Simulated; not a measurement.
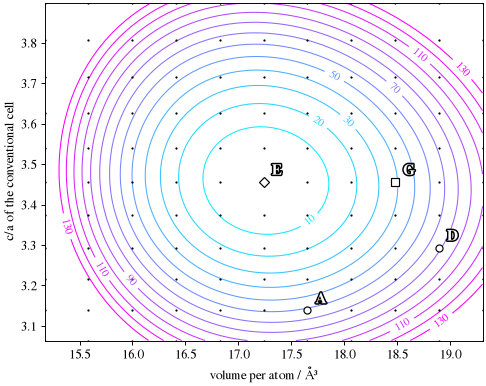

TaS2 (P6_3/mmc, No. 194; 6 atoms in the cell). The energy is mapped over volume and the cell's shape. First axis: volume per atom. Second axis: c/a of the conventional cell. Nothing is relaxed (fractional coordinates fixed). Grid: 11 × 11 points. Points are written as (first, second). All energies are given in meV/atom relative to the lowest grid point. These are results of an electronic-structure code, DFT PBEsol+D3(BJ), scalar-relativistic, plane waves, PAW, not measurements. Settings: cutoff 420 eV, k-mesh 15×15×4 in the order of the run's cell vectors, gaussian smearing 0.15 eV, no spin polarisation.

The picture shows contour lines labelled in meV/atom (none above 130), dots at the grid points, lettered points. Between grid points the surface is interpolated.

### Is G the lowest point of the computed grid?

No. G lies 38 meV/atom above the lowest grid point, which is at (17.238 Å³, 3.456).

### What kind of point is each of A, D, E, G: minimum, saddle, maximum or slope?

A: on a slope; D: on a slope; E: minimum; G: on a slope. (In these two coordinates alone; a stationary point may lie a little off the grid point.)

### Rank the lettered points by energy, lowest first.

E (0 meV/atom), G (38 meV/atom), A (62 meV/atom), D (78 meV/atom).

Cost: the run behind this (6 atoms in its input) took 14 min of wall time on 4 threads of Arm Neoverse N1. Command: `dft run input.yaml --threads 4 --pin off --max-ram 8192MiB --backend cpu --events-out ev --progress --plain --runs-dir out`. The host was shared with other jobs. The program was a development build.
